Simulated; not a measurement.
## LuBrO: an electron-density study

Space group P4/nmm; the calculation finds a residual pressure of about 2 GPa at this fixed cell.

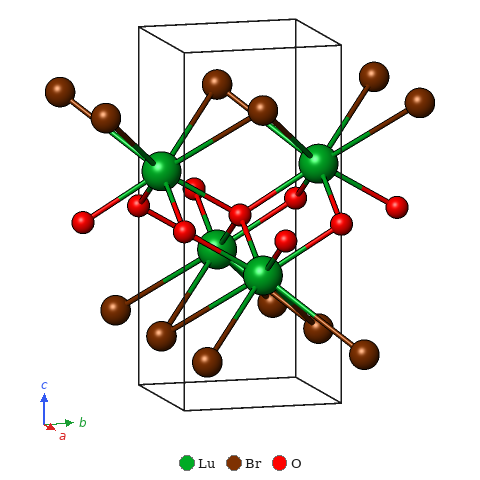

The conventional cell.

Input

```
crystal:
  lattice:
    - [3.7646, 0.0, 0.0]
    - [0.0, 3.7646, 0.0]
    - [0.0, 0.0, 8.354]
  atoms:
    - { symbol: Lu, position: [0.0, 0.5, 0.36724] }
    - { symbol: Lu, position: [0.5, 0.0, 0.63276] }
    - { symbol: Br, position: [0.5, 0.0, 0.1718] }
    - { symbol: Br, position: [0.0, 0.5, 0.8282] }
    - { symbol: O, position: [0.0, 0.0, 0.5] }
    - { symbol: O, position: [0.5, 0.5, 0.5] }
basis:
  ecutwfc: 420
  fft_grid_basis: typed
kpoints:
  mp_grid: { grid: [8, 8, 4] }
hamiltonian:
  xc: pbe
  pseudopotentials: { kind: paw }
scf:
  occupations: { method: gaussian, width: 0.05 }
output:
  forces: true
  stress: true
  eigenvalues: true
  bader: true
  write_density: true
  volumetric_format: npy
  elf: true
```

Run with:

```sh
dft run input.yaml --threads 2 --pin off --max-ram 4096MiB --backend cpu --events-out ev --progress --plain --runs-dir out
```

The picture shows the conventional cell (a = 3.76 Å, b = 3.76 Å, c = 8.35 Å, α = 90.00°, β = 90.00°, γ = 90.00°).

All numbers below come from DFT PBE, scalar-relativistic, plane waves, PAW.

Core electrons are frozen (PAW), so the maps are meaningful between the atoms, not at the nuclei.

### 1. Bonding charge

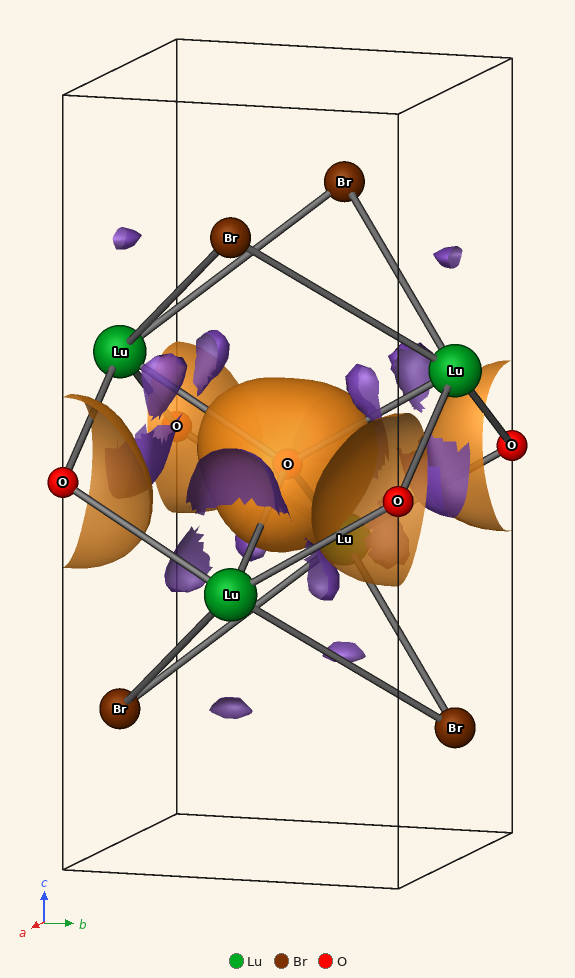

Bonding charge density, ρ(crystal) − Σ ρ(neutral atoms): orange surfaces at +0.06 and purple ones at −0.06 e/Å³, in the conventional cell seen slightly off an axis (the regions close to the nuclei are left out). Cores are masked to 1.0 Å (Lu), 0.8 Å (Br) and 0.6 Å (O).

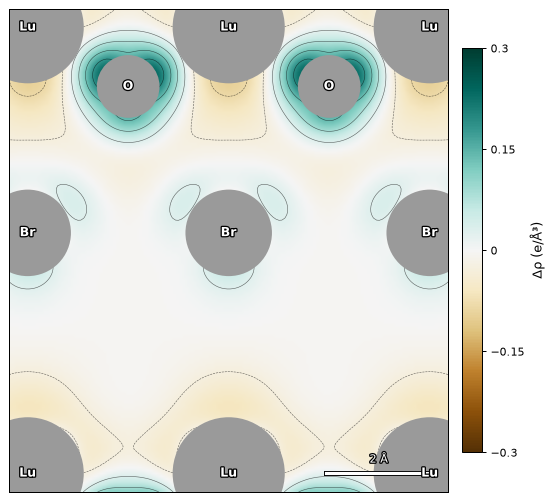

Also shown: a map on the (010) plane of the conventional cell, with grey discs over the atomic cores.

Read the map: where is density gained and where lost?

Lu–O (2.18 Å): Δρ is +0.04 e/Å³ at the midpoint (close to a masked core, so read it with care).
- Br–Lu (3.12 Å): Δρ is about zero at the midpoint, so little or no bond charge builds up halfway (this contact isn't in the plane drawn).
- Lu–Lu (3.47 Å): Δρ is −0.012 e/Å³ at the midpoint (this contact isn't in the plane drawn).
- Over the whole cell, outside the masked cores, the largest gain lies at the edge of the masked core of O, and the largest loss lies at the edge of the masked core of Lu.
- The rearranged charge, half the integral of |Δρ|, is about 0.26 e an atom.
- Bader charges: Lu +2.09, Br −0.74 and O −1.35 e.

### 2. One group of states

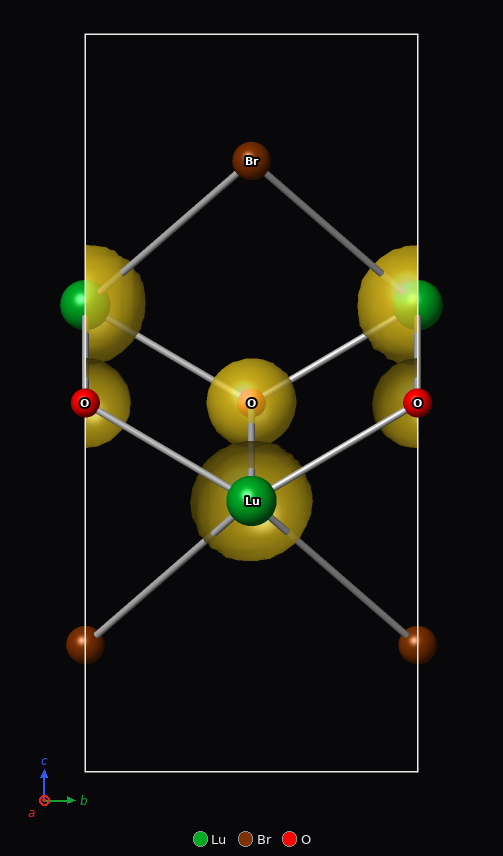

Density of the Kohn–Sham states from −4.4 to 0.0 eV about the valence-band maximum (the whole upper valence band), scaled to one electron a cell: yellow surface at 0.04 1/Å³, in the conventional cell seen along the a axis.

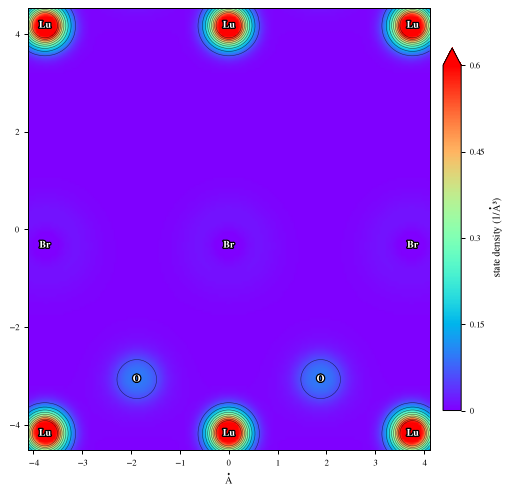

The same field as a map on the (100) plane of the conventional cell.

Describe these states.

Löwdin projections on the PAW files' atomic orbitals give Lu 4f (55 %), Br 4p (20 %) and O 2p (20 %) (semilocal functionals place f levels too near the Fermi level). In space (atomic cells sized by Bader volumes) the density divides as Lu about 55 %, Br about 25 % and O about 20 %. The group holds 52 electrons when full, in the cell of the calculation (6 atoms). Little of the density lies between the atoms' surroundings.

### 3. Change of volume

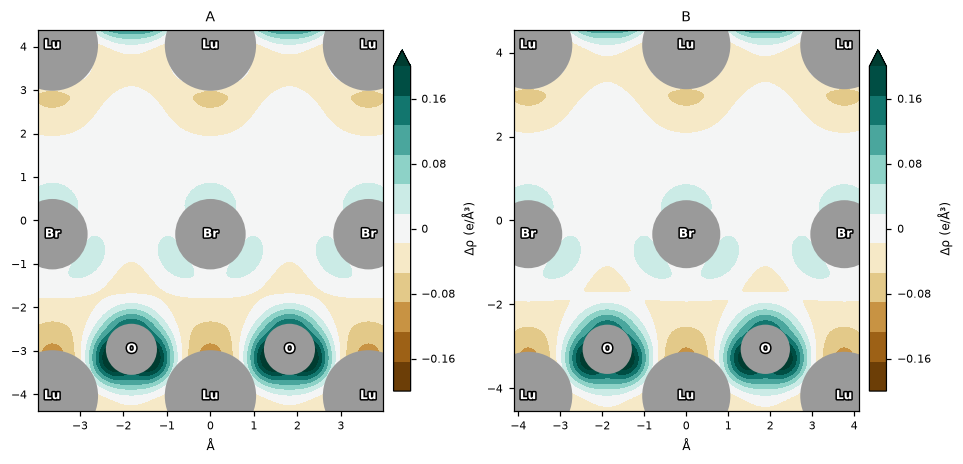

LuBrO: deformation density on the (100) plane of the conventional cell at two volumes, with the same fractional coordinates and one colour scale. Grey discs cover the cores. Panel A has 90 % of the volume of panel B.

How do bonds, bonding charge and pressure respond to this change of volume?

The pressure is 2 GPa in B and 15 GPa in A.
- Bader charges in B: Lu +2.09, Br −0.74 and O −1.35 e; in A: Lu +2.06, Br −0.72 and O −1.33 e.
- The rearranged charge is 0.26 e an atom in B and 0.25 e in A.
- The scaled cell isn't relaxed: forces reach 1.8 eV/Å.

### 4. Putting it together

Charge passes from Lu (Pauling electronegativity 1.27, the largest loss an atom) to O (3.44, the largest gain), the direction that the scale predicts; the Bader charges fall short of whole formal charges, as they usually do. The two pressures give a mean stiffness −ΔP/Δln V of about 121 GPa over this range, with the atoms held at their fractional positions.

Time and hardware: 3 timed runs behind this (inputs of 6 atoms) took 20 to 48 s of wall time each, on 2 threads of Arm Neoverse N1. The hosts were shared, and the program was a development build.
